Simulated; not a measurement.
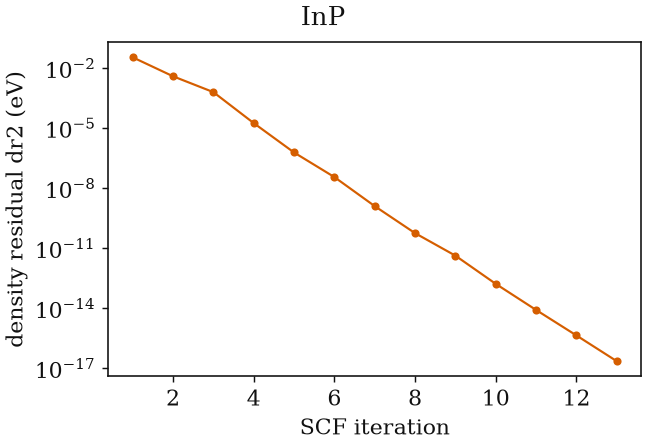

The plot shows the SCF iterations of a calculation: density residual dr2. The starting density is a sum of atomic densities corrected by a trained network.

InP (4 atoms in the cell), run with an electronic-structure code.

```
crystal:
  lattice:
    - [4.1704092749, 0.0, 0.0]
    - [-2.0852046374, 3.6116803763, 0.0]
    - [0.0, 0.0, 6.844002481]
  atoms:
    - { symbol: In, position: [0.6666666667, 0.3333333333, 0.500229665] }
    - { symbol: In, position: [0.3333333333, 0.6666666667, 0.000229665] }
    - { symbol: P, position: [0.6666666667, 0.3333333333, 0.874771335] }
    - { symbol: P, position: [0.3333333333, 0.6666666667, 0.374771335] }
basis:
  ecutwfc: 500
kpoints:
  mp_grid: { grid: [6, 6, 4] }
hamiltonian:
  xc: r2scan
scf:
  occupations: { method: gaussian, width: 0.02 }
  convergence: { dr2_threshold: 1.0e-16 }
  max_iter: 50
output:
  forces: true
  eigenvalues: true
  stress: true
```

Run as:
```bash
dft run input.yaml --threads 1 --pin off --max-ram 3072MiB --backend cpu --events-out ev --progress --plain --runs-dir out
```

Q: How did this run end?

A: Converged, in 13 iterations. The residual falls at every step.

Q: Is anything amiss with this input?

A: The input holds an odd setting (a threshold meant to be out of reach), but it does no harm here.

Run time: the run behind this (4 atoms in its input) needed 7.7 s on one thread of Intel Xeon 6975P-C (Granite Rapids), with a peak memory of 0.58 GiB. The host was shared, and the program was a development build.
